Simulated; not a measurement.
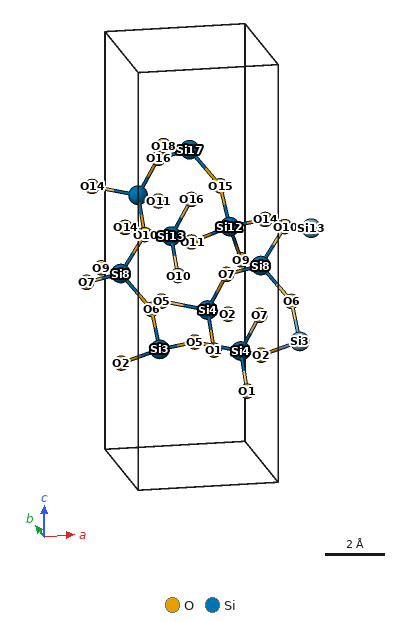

Figure 1. The structure as given in the input (ball-and-stick view of the cell of the calculation, with the vacuum cut short, seen slightly off an axis; neighbours outside the cell are drawn fainter; atoms are numbered from 1 in the order of the input).

Single-point calculation of SiO2

- system: SiO2 (slab, 18 atoms in the cell)
- method: DFT PBE+D3(BJ), scalar-relativistic, plane waves, PAW, no spin polarisation

The structure derives from an entry of the Crystallography Open Database. It belongs to a series of runs on one base structure; here: the slab at its places in the relaxed adsorbed structure. Figures and captions count atoms from 1; the log counts them from 0 in places.

Output:
```
Engine: dft, aarch64-unknown-linux-gnu
Pseudopotentials: kind: paw
Pseudopotential: O, paw, valence charge 6, recommended cutoff 420 eV (normal), O.paw
Pseudopotential: Si, paw, valence charge 4, recommended cutoff 420 eV (normal), Si.paw
Functional definition: PBE
  parameter kappa = 0.804
  parameter beta = 0.06672455060314922
  exchange = pbe_x(kappa = kappa, mu = beta*pi^2/3)
  correlation = pbe_c(beta = beta)
Crystal: 18 atoms, lattice volume = 737.829 Å³
Basis set: ecut = 420 eV, 14375 PW (Γ), exchange–correlation on 72×80×384 points (8 copies of the dense FFT grid, shifted against one another)
Bands: 66, of which v1, the nominal top of the filled ones, is band 48 counted from 1 (47 counted from 0)
Symmetry: 1 space group operations
Space group: P1 (ITA 1), of the structure as read, at distance tolerance 9.0e-5 Å
k-points: 5 of 9 (time reversal used)
Non-local potential: O, projectors of the file, l = 0: 2, l = 1: 2, l = 2: 1
Non-local potential: Si, projectors of the file, l = 0: 2, l = 1: 2, l = 2: 2
PAW form: soft (Blöchl's): semilocal exchange-correlation on the pseudo side does not see the compensation charge
PAW one-centre angular grid: O, 110 points (default); XC on 64 Gauss nodes
PAW one-centre angular grid: Si, 110 points (default); XC on 64 Gauss nodes
Initial density: superposition of atomic densities (neutral atoms: chi_scale 0, normalization atom), corrected by the library's trained network
Initial wavefunctions: pseudopotential atomic-orbital guess
Functional: x = pbe(κ = 0.804, μ = 0.2195149727645171), c = pbe(β = 0.06672455060314922)
SCF iter   1: F=—  HF=-10636.415987 eV  |F-HF|=—  |Δ(HF+E_count)|=         —  Δρ=4.76e-3  dr2=1.13e-1  ethr=1.77e-3  p=0.025 e·Å  D=6.19e-3 V/Å  ΔV_dip=-0.17 eV  dr2_dipole=5.74e-4  V_vac-E_F(+/−)=6.59/6.77 eV  ⟨swp⟩=8.6  Hψ=1829  notcnv=0  defer=42
efield: sawtooth ramp at fractional position 0.9111 (placed from the atoms, in the widest stretch of the axis that holds none; the zero of the levels goes with the place), width 0.0400; the density the first Hamiltonian is built on has a dipole p = 0.025 e·Å; the dipole correction subtracts the counter field D = 6.19e-3 V/Å, which shifts the + side's vacuum level by -0.17 eV against the − side's; the planar-averaged density in the ramp window peaks in size at 9.7e-7 e/Å³
preconditioner: auto → Resta (q_TF=auto, 1.942 Å⁻¹)  ε∞=1.8  [insulator: Δε(μ)=0.482 eV  Ē_g=14.862 eV  σ=0.050 eV  W_gap=1.00  n_scr=96 (ndim 8)  ℏωp=13.4 eV  f_vac=0.648  D(μ)=0.00/eV (n_scr^D=0)  ε∞_Penn≈1.8  vacuum switching on, ρ_ref=1.6e-2 e/Å³]
SCF iter   2: F=—  HF=-10636.417347 eV  |F-HF|=—  |Δ(HF+E_count)|=   1.36e-3  Δρ=6.43e-3  dr2=3.58e-1  ethr=1.18e-4  p=0.049 e·Å  D=1.19e-2 V/Å  ΔV_dip=-0.33 eV  dr2_dipole=9.12e-4  V_vac-E_F(+/−)=6.31/6.64 eV  ⟨swp⟩=2.8  Hψ=615  notcnv=0  defer=59
SCF iter   3: F=—  HF=-10636.456358 eV  |F-HF|=—  |Δ(HF+E_count)|=   3.90e-2  Δρ=7.09e-3  dr2=5.60e-1  ethr=1.18e-4  p=0.035 e·Å  D=8.57e-3 V/Å  ΔV_dip=-0.24 eV  dr2_dipole=1.52e-3  V_vac-E_F(+/−)=6.55/6.78 eV  ⟨swp⟩=3.0  Hψ=505  notcnv=0  defer=59
SCF iter   4: F=—  HF=-10636.406706 eV  |F-HF|=—  |Δ(HF+E_count)|=   4.97e-2  Δρ=3.02e-3  dr2=1.12e-1  ethr=1.18e-4  p=0.041 e·Å  D=1.00e-2 V/Å  ΔV_dip=-0.28 eV  dr2_dipole=2.19e-4  V_vac-E_F(+/−)=6.43/6.71 eV  ⟨swp⟩=2.0  Hψ=585  notcnv=0  defer=59
SCF iter   5: F=—  HF=-10636.398012 eV  |F-HF|=—  |Δ(HF+E_count)|=   8.69e-3  Δρ=3.76e-4  dr2=9.37e-4  ethr=1.17e-4  p=0.044 e·Å  D=1.09e-2 V/Å  ΔV_dip=-0.30 eV  dr2_dipole=5.50e-7  V_vac-E_F(+/−)=6.35/6.65 eV  ⟨swp⟩=2.0  Hψ=307  notcnv=0  defer=59
SCF iter   6: F=—  HF=-10636.398269 eV  |F-HF|=—  |Δ(HF+E_count)|=   2.58e-4  Δρ=3.58e-4  dr2=1.47e-3  ethr=9.76e-7  p=0.043 e·Å  D=1.06e-2 V/Å  ΔV_dip=-0.29 eV  dr2_dipole=5.26e-6  V_vac-E_F(+/−)=6.36/6.65 eV  ⟨swp⟩=2.0  Hψ=461  notcnv=0  defer=59
SCF iter   7: F=—  HF=-10636.398228 eV  |F-HF|=—  |Δ(HF+E_count)|=   4.10e-5  Δρ=2.05e-4  dr2=4.65e-4  ethr=9.76e-7  p=0.043 e·Å  D=1.04e-2 V/Å  ΔV_dip=-0.29 eV  dr2_dipole=1.03e-6  V_vac-E_F(+/−)=6.37/6.66 eV  ⟨swp⟩=2.0  Hψ=296  notcnv=0  defer=59
SCF iter   8: F=—  HF=-10636.398222 eV  |F-HF|=—  |Δ(HF+E_count)|=   6.62e-6  Δρ=3.29e-5  dr2=5.71e-6  ethr=4.85e-7  p=0.043 e·Å  D=1.05e-2 V/Å  ΔV_dip=-0.29 eV  dr2_dipole=1.36e-8  V_vac-E_F(+/−)=6.36/6.65 eV  ⟨swp⟩=1.2  Hψ=272  notcnv=0  defer=59
SCF iter   9: F=—  HF=-10636.398415 eV  |F-HF|=—  |Δ(HF+E_count)|=   1.94e-4  Δρ=1.38e-5  dr2=9.36e-7  ethr=5.95e-9  p=0.043 e·Å  D=1.05e-2 V/Å  ΔV_dip=-0.29 eV  dr2_dipole=5.84e-12  V_vac-E_F(+/−)=6.36/6.65 eV  ⟨swp⟩=2.0  Hψ=508  notcnv=0  defer=59
SCF iter  10: F=—  HF=-10636.398416 eV  |F-HF|=—  |Δ(HF+E_count)|=   4.81e-7  Δρ=5.12e-6  dr2=1.99e-7  ethr=9.75e-10  p=0.043 e·Å  D=1.04e-2 V/Å  ΔV_dip=-0.29 eV  dr2_dipole=5.96e-10  V_vac-E_F(+/−)=6.36/6.65 eV  ⟨swp⟩=2.0  Hψ=447  notcnv=0  defer=59
SCF iter  11: F=-10636.398416 eV  HF=-10636.398416 eV  |F-HF|=5.51e-8  |Δ(HF+E_count)|=   4.69e-8  Δρ=2.72e-6  dr2=8.60e-8  ethr=1.04e-10  p=0.043 e·Å  D=1.04e-2 V/Å  ΔV_dip=-0.29 eV  dr2_dipole=1.21e-10  V_vac-E_F(+/−)=6.36/6.65 eV  ⟨swp⟩=21.2  Hψ=2295  notcnv=0
SCF 1 converged in 11 iterations: F = -10636.398416 eV  dr2 = 8.60e-8
  greatest PAW one-centre occupation: 0.875 electrons in one spin orbital (limit 2), on the O atom at site 17 (counted from 0), in its partial waves of l = 0
```

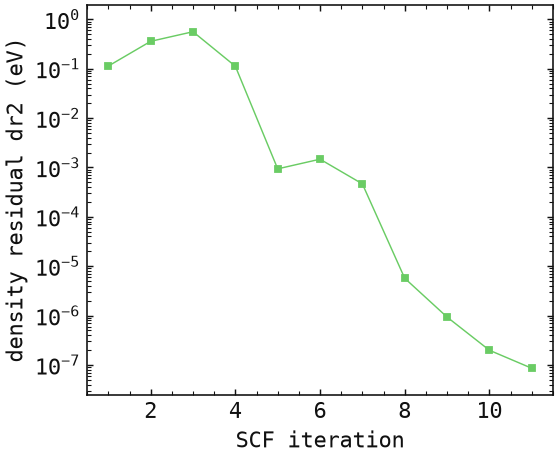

Figure 2. Convergence of the self-consistent field: density residual dr2 against the SCF iteration. The residual comes down, with one marked jump up, by a factor of about 3, at step 2.

```
SCF converged after 11 iterations
Free energy (F): -10636.398416 eV
Harris-Foulkes:  -10636.398416 eV  (|F-HF|=5.51e-8)
Internal energy: -10636.398415 eV  (E = F + TS)
E sigma→0 (E₀):  -10636.398416 eV
Entropy (-TS):   -0.000000 eV (-0.000 meV/atom)
Fermi energy:    -3.069185 eV
Dipole field:    D = 0.010441 V/Å  (p = 0.042572 e·Å, saw-weighted, corrected)
Work function:   Φ+ = 6.3640 eV   Φ− = 6.6531 eV
Levels:          The Fermi level and band energies are counted from a zero that moves with the ramp; work functions are not
--- Per-component energies (eV) ---
  E_band       = -1102.393420
  E_kinetic    = 2387.856551
  E_local      = -75405.893361  (includes V_loc(G=0)·N_el)
  E_nonlocal   = 720.184159
  E_hartree    = 36530.105086
  E_xc         = -1217.476478
  E_vxc        = -1411.495047  (∫ρ·V_xc dr)
  E_paw        = -4982.022903  (= ΣΔE_a)
  E_vpaw       = -453.431841  (= ΣTr[D̂ρ^β])
  E_aug_tail   = 0.030540  (compensation charges beyond the density's cutoff)
  E_efield     = 0.000222  (sawtooth field / dipole correction)
  E_vefield    = 0.145358  (∫n·V_field dr)
  E_ewald      = 31332.840240
  E_disp       = -2.022471  (pairwise vdW)
  E_smearing   = -0.000000  (= −TS)
  E_closure    = -0.000000  (closes the sum)
  Σ components = -10636.398416   (vs F -10636.398416, Δ=0.00e0)
--- Forces (eV/Å), atoms counted from 1 ---
  atom   1  O     -0.24620137     0.45630004     0.55577578
  atom   2  O      1.48451551     1.55032985    -0.48896078
  atom   3  Si    -1.00256497    -0.17847274     2.35012900
  atom   4  Si     0.44935362    -3.64732226    -2.22596741
  atom   5  O     -0.94894835     1.53926455    -0.43095145
  atom   6  O      0.54119207    -0.46921682    -0.91635903
  atom   7  O      0.39253713     0.22570395     1.18063657
  atom   8  Si    -0.74602034     0.50261811     0.04926033
  atom   9  O      0.05987299     0.04657389    -0.02147449
  atom  10  O     -0.00153151     0.00883374     0.00421578
  atom  11  O      0.12221833     0.11011307    -0.09840715
  atom  12  Si     0.01964495    -0.29385916     0.01754317
  atom  13  Si     0.16602886     0.32600724     0.14002217
  atom  14  O     -0.02188721    -0.08121979    -0.01449650
  atom  15  O      0.73681873     0.99220474     0.48185347
  atom  16  O      0.98655696     0.40032709     0.38626312
  atom  17  Si    -4.79590592    -3.50894574    -1.40411057
  atom  18  O      2.80435894     2.02077205     0.43481948
  max |Σ_I F_I| component: 2.08e-4 eV/Å
--- Band table (eV; the first three rows and the last of 5) ---
  k-point 0: bands = ["-24.4770", "-24.1947", "-23.4506", "-23.0797", "-22.9709", "-22.8197", "-22.7836", "-22.4849", "-22.4426", "-22.4107", "-19.5768", "-19.0658", "-13.4920", "-13.4092", "-13.0702", "-12.2436", "-10.8156", "-10.6936", "-10.5649", "-10.5074", "-10.4332", "-10.0496", "-8.5500", "-8.2796", "-8.1013", "-8.0641", "-7.9754", "-7.7556", "-7.6666", "-7.4244", "-7.2003", "-7.0858", "-6.8960", "-6.7704", "-6.5712", "-6.4919", "-6.3759", "-6.2739", "-6.0857", "-6.0695", "-5.8942", "-5.5929", "-5.4553", "-4.8097", "-4.2055", "-3.6089", "-3.4678", "-3.2638", "-2.9138", "-2.5185", "1.5965", "2.7325", "2.8361", "3.0778", "3.4426", "3.4979", "3.6691", "3.8106", "3.8817", "4.2136", "4.2516", "4.4654", "4.6081", "4.8556", "5.0424", "5.4536"]
  k-point 1: bands = ["-24.3054", "-24.1256", "-23.7734", "-23.3588", "-22.8835", "-22.7795", "-22.5508", "-22.4853", "-22.4330", "-22.4051", "-19.5897", "-19.0775", "-14.0507", "-13.5093", "-12.1991", "-11.8471", "-11.1802", "-10.8742", "-10.6696", "-10.5568", "-10.2908", "-10.0545", "-8.6952", "-8.3608", "-8.1349", "-7.9183", "-7.8309", "-7.7574", "-7.5527", "-7.3557", "-7.1673", "-7.0919", "-6.9747", "-6.8140", "-6.6865", "-6.5501", "-6.3931", "-6.2577", "-6.1455", "-6.0049", "-5.7843", "-5.6531", "-5.4477", "-4.9313", "-4.1649", "-3.6775", "-3.4442", "-3.2411", "-2.8122", "-2.4275", "2.1088", "2.6296", "2.9266", "3.2928", "3.3845", "3.8145", "3.8482", "4.0150", "4.1090", "4.2635", "4.4174", "4.6242", "4.7840", "4.9074", "5.0888", "5.2507"]
  k-point 2: bands = ["-24.2630", "-23.9595", "-23.6363", "-23.3587", "-23.0690", "-22.8722", "-22.7132", "-22.5016", "-22.4732", "-22.3916", "-19.5826", "-19.0496", "-13.5868", "-13.1372", "-12.7472", "-12.0929", "-11.2818", "-10.8335", "-10.5454", "-10.4666", "-10.3950", "-9.8781", "-8.4555", "-8.3278", "-8.1427", "-8.0594", "-7.8183", "-7.7529", "-7.5911", "-7.4889", "-7.3103", "-7.2091", "-7.1255", "-6.9089", "-6.7680", "-6.6149", "-6.4810", "-6.3060", "-6.0202", "-5.8919", "-5.8112", "-5.5602", "-5.4236", "-4.8059", "-4.1280", "-3.6452", "-3.6186", "-3.2470", "-2.7359", "-2.3377", "2.2784", "2.8047", "3.1105", "3.3492", "3.6570", "3.8480", "3.9270", "4.0808", "4.2139", "4.3547", "4.5672", "4.7383", "4.8548", "5.0000", "5.1473", "5.3829"]
  k-point 4: bands = ["-24.1400", "-23.9242", "-23.6540", "-23.5560", "-23.1061", "-22.8166", "-22.7023", "-22.4963", "-22.4649", "-22.3914", "-19.5934", "-19.0617", "-13.6607", "-13.2384", "-12.3028", "-11.7874", "-11.6057", "-11.2126", "-10.5544", "-10.3238", "-10.1949", "-10.0786", "-8.6095", "-8.5029", "-8.1599", "-8.0681", "-7.8130", "-7.7054", "-7.4549", "-7.3836", "-7.3071", "-7.1095", "-6.9049", "-6.8314", "-6.6781", "-6.5067", "-6.3906", "-6.2119", "-6.1197", "-6.0142", "-5.9029", "-5.7091", "-5.5805", "-4.8545", "-4.0912", "-3.7147", "-3.5295", "-3.2387", "-2.8198", "-2.3211", "2.6161", "3.0074", "3.2637", "3.3876", "3.6997", "4.0479", "4.1524", "4.3423", "4.4306", "4.5623", "4.6646", "4.7988", "4.9556", "5.0665", "5.2641", "5.4840"]
```

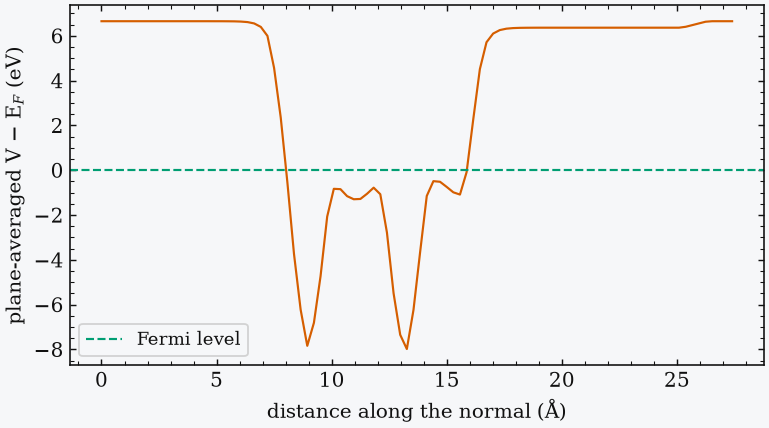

Figure 3. Plane average of the electrostatic potential energy of an electron across the cell, from the Fermi level. The vacuum level lies 6.36 eV above the Fermi level on the upper side and 6.65 eV on the lower.

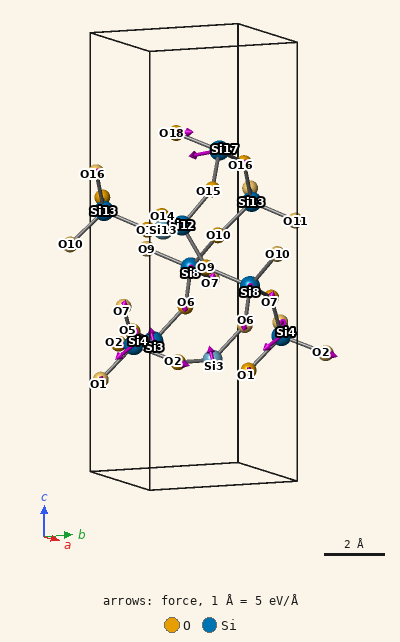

Figure 4. Forces on the atoms as pink arrows (ball-and-stick view of the cell of the calculation, with the vacuum cut short, seen slightly off an axis; neighbours outside the cell are drawn fainter; atoms are numbered from 1 in the order of the input); the smallest are left out. The largest act on Si17 (6.11 eV/Å); Si4 (4.30 eV/Å); O18 (3.48 eV/Å); Si3 (2.56 eV/Å), among others. The geometry is not a stationary point of this energy.

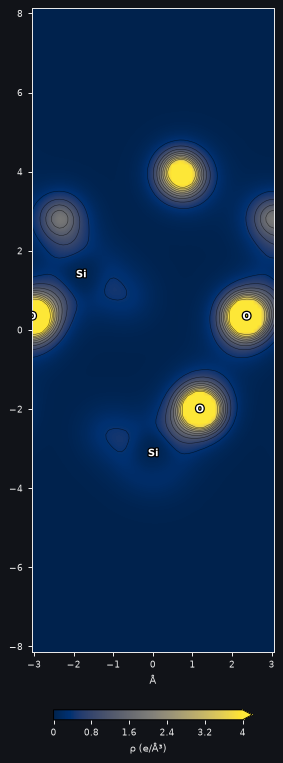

Figure 5. Valence electron density on the (100) plane of the calculation cell, a cut from vacuum to vacuum. The section cuts through Si and O sites. Si–O (1.63 Å): the density is about 1.2 e/Å³ at the midpoint. The density dies away to nearly zero in the vacuum. The plotted fields are those of the smooth pseudo-waves, so they aren't physical inside the PAW spheres.

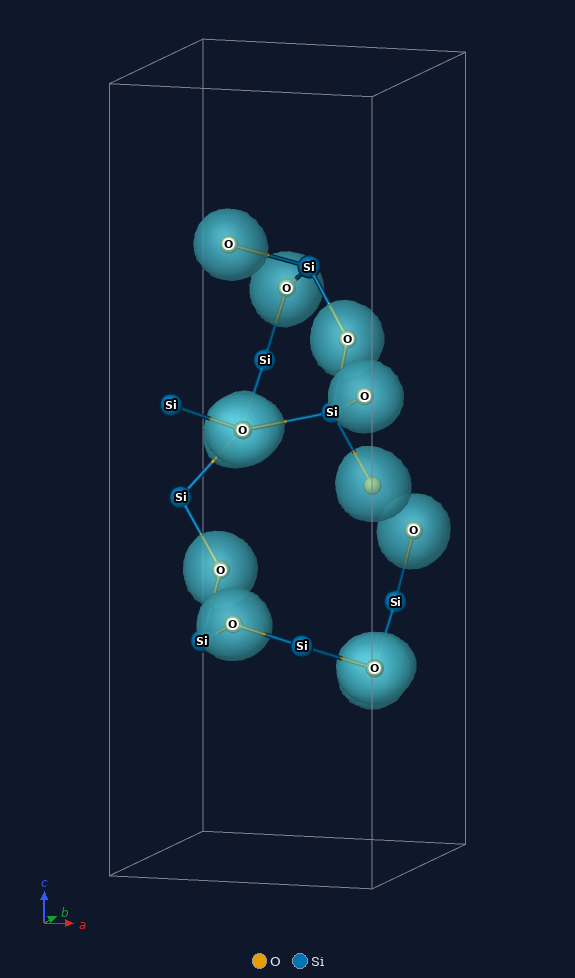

Figure 6. Isosurface of the valence charge density (pseudo) at 1.5 e/Å³ (cyan), seen slightly off an axis. Sticks mark near contacts. At this value the density breaks into separate islands; it holds about 50 % of the electrons treated as valence. It is pinched off along the Si–O (1.62 Å) contacts. On the grid the lowest density along these lines, outside the cores, is 1 e/Å³ (Si–O, 1.62 Å).

The run was set up as follows.

Input:
```yaml
crystal:
  lattice:
    - [4.9152816276, 0.0, 0.0]
    - [0.0, 5.422087407, 0.0]
    - [0.0, 0.0, 27.684751914]
  atoms:
    - { symbol: O, position: [0.726843589, 0.7797716533, 0.288967733] }
    - { symbol: O, position: [0.9310901049, 0.2202283467, 0.3099041231] }
    - { symbol: Si, position: [0.2330595199, 0.3333333333, 0.3185100582] }
    - { symbol: Si, position: [0.7330595199, 0.0, 0.3289290119] }
    - { symbol: O, position: [0.4310901049, 0.1131049867, 0.337534947] }
    - { symbol: O, position: [0.226843589, 0.55356168, 0.358471337] }
    - { symbol: O, position: [0.842066306, 0.8868950133, 0.3796622655] }
    - { symbol: Si, position: [0.0338809602, 0.6666666667, 0.4005986555] }
    - { symbol: O, position: [0.842066306, 0.44643832, 0.4215350455] }
    - { symbol: O, position: [0.2296983486, 0.7715889037, 0.4431421821] }
    - { symbol: O, position: [0.4318179516, 0.21475108, 0.4608947948] }
    - { symbol: Si, position: [0.7317386929, 0.3280470884, 0.4716227472] }
    - { symbol: Si, position: [0.2360142787, -0.0020467814, 0.4817813768] }
    - { symbol: O, position: [0.9328802796, 0.1088012246, 0.490327052] }
    - { symbol: O, position: [0.7142243535, 0.5397645729, 0.5130832128] }
    - { symbol: O, position: [0.3552593476, 0.8982334679, 0.5330790471] }
    - { symbol: Si, position: [0.5248131498, 0.6630620813, 0.5549928976] }
    - { symbol: O, position: [0.2908759066, 0.4642379827, 0.5732438537] }
basis:
  ecutwfc: 420
kpoints:
  mp_grid: { grid: [3, 3, 1] }
hamiltonian:
  xc: pbe
  dispersion: d3bj
scf:
  occupations: { method: gaussian, width: 0.05 }
output:
  forces: true
  eigenvalues: true
  write_density: true
  volumetric_format: npy
efield:
  axis: 3
  dipole_correction: true
  ramp_width: 0.04
```

Command:
```bash
dft run input.yaml --threads 2 --pin off --max-ram 5120MiB --backend cpu --events-out ev --progress --plain --runs-dir out
```

Results in brief:

| quantity | value |
| --- | --- |
| outcome | converged |
| electrons treated | 96 |
| free energy | −10636.3984 eV |
| vacuum level above the Fermi level, top face | 6.36 eV |
| vacuum level above the Fermi level, bottom face | 6.65 eV |
| Fermi energy | −3.069 eV |
| gap on the k-point mesh | 0.32 eV |
| vacuum level above the Fermi level (upper face) | 6.36 eV |
| largest force (length of the vector) | 6.106 eV/Å |
| hardware | 2 threads of Arm Neoverse V1, 24 GiB of memory available, shared host |
| wall time | 20 s (CPU time 39 s) |
| peak memory | 0.93 GiB |
